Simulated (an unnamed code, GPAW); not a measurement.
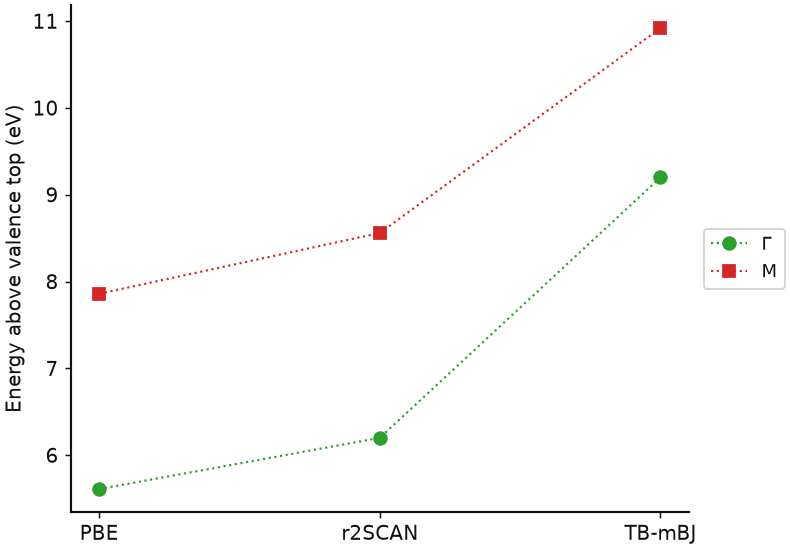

Lowest conduction level at each named k point, counted from the valence-band top at M, by several methods on one cell of SiO₂, space group P6_322, 12 atoms in the cell; a = 5.069 Å, c = 8.558 Å (hexagonal axes). All runs are without spin-orbit coupling and carry no moments. The cell is at 4 GPa in PBE.

| method | program | Γ (eV) | M (eV) |
| --- | --- | --- | --- |
| PBE | unnamed code | 5.61 | 7.86 |
| r2SCAN | unnamed code | 6.20 | 8.56 |
| TB-mBJ | GPAW | 9.20 | 10.92 |

**What does HSE06 give? It was run as: HSE06, unnamed-code PAW, 4×4×2 k mesh, 420 eV cutoff, Fermi-Dirac smearing of 0.05 eV (unnamed code).**

HSE06 gives 7.34 eV at Γ and 9.74 eV at M, which is +1.73 eV from PBE at Γ.

**Does HSE06 shift these levels rigidly from PBE?**

The shifts are +1.73 eV at Γ and +1.88 eV at M: a spread of 0.15 eV on a mean of 1.80 eV, so one shift describes them well.

**How do the methods rank at Γ?**

From low to high: PBE 5.61, r2SCAN 6.20, HSE06 7.34, TB-mBJ 9.20 eV.

Settings. PBE: unnamed-code PAW, 6×6×3 k mesh, 420 eV cutoff, Fermi-Dirac smearing of 0.05 eV (unnamed code). r2SCAN: unnamed-code PAW, 6×6×3 k mesh in the self-consistent step, 500 eV cutoff, Fermi-Dirac smearing of 0.05 eV (unnamed code). TB-mBJ: GPAW PAW data sets for LDA (gpaw-data 1.2.1), 4×4×2 k mesh, 800 eV cutoff, Fermi-Dirac smearing of 0.05 eV (GPAW 26.7.0).

These are four of the 6 methods that were run on this cell. The runs come from different programs and meshes, which adds differences of its own. The usual form of SiO2 is α-quartz. r2SCAN, HSE06 and TB-mBJ: the PAW data sets were made with another functional. LDA, GGA and most meta-GGA functionals understate gaps. TB-mBJ: this is a model potential built to give gaps, with no total energy.

Run times (inputs of 12 atoms), for example: PBE single point in the unnamed code, 4.6 s on 4 threads; HSE06 single point in the unnamed code, 15 s on one NVIDIA H100 GPU, with 2 threads. The times give a sense of scale, and aren't a controlled comparison. The hosts were shared, so the times are rough. The unnamed code was a development build.
